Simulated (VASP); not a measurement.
## Optical-spectrum calculation of Al (part 4 of 4)

Continued. System: Al (Im-3m, 2 atoms in the cell). Method: Kohn-Sham DFT of a periodic cell, AM05, VASP PAW PBE potentials, gw, light, spin-polarised (VASP 6.6.1); cutoff 550 eV, 9×9×9 k-mesh, Gaussian smearing of 0.05 eV, collinear spins. The structure derives from a Materials Project entry. It belongs to a series of runs on one base structure; here: volume scaled by 0.8.

Geometry of the input (Å; fractional positions):
```
2.9543  0.0000  0.0000
0.0000  2.9543  0.0000
0.0000  0.0000  2.9543
Al 0.0000  0.0000  0.0000
Al 0.5000  0.5000  0.5000
```

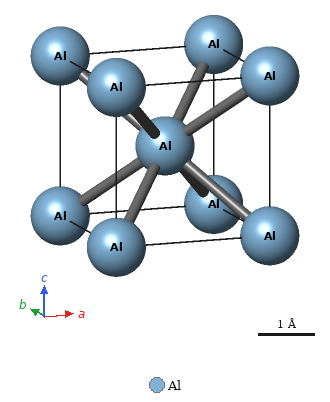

Figure 1. The structure as given in the input (ball-and-stick view of the cell of the calculation, seen slightly off an axis).

**Key numbers**

```json
{"quantity": "outcome", "value": "converged"}
{"quantity": "space group (tolerance 0.01 Å)", "value": "Im-3m (229)"}
{"quantity": "electrons treated", "value": "6"}
{"quantity": "free energy", "value": "−7.2567 eV"}
{"quantity": "Fermi energy of the self-consistent step", "value": "9.265 eV"}
{"quantity": "gap on the k-point mesh", "value": "none (metallic)"}
{"quantity": "net moment of the cell", "value": "0.00 μB"}
{"quantity": "pressure", "value": "31.18 GPa"}
{"quantity": "largest force (length of the vector)", "value": "under 0.001 eV/Å"}
{"quantity": "hardware", "value": "1 thread of Intel Xeon (Sapphire Rapids), 360 GiB of memory available, shared host"}
{"quantity": "wall time", "value": "28 s"}
{"quantity": "peak memory", "value": "0.19 GiB"}
```

**Remarks**

The cell is under a pressure of 31 GPa at this level, so it is not at its volume of zero pressure.
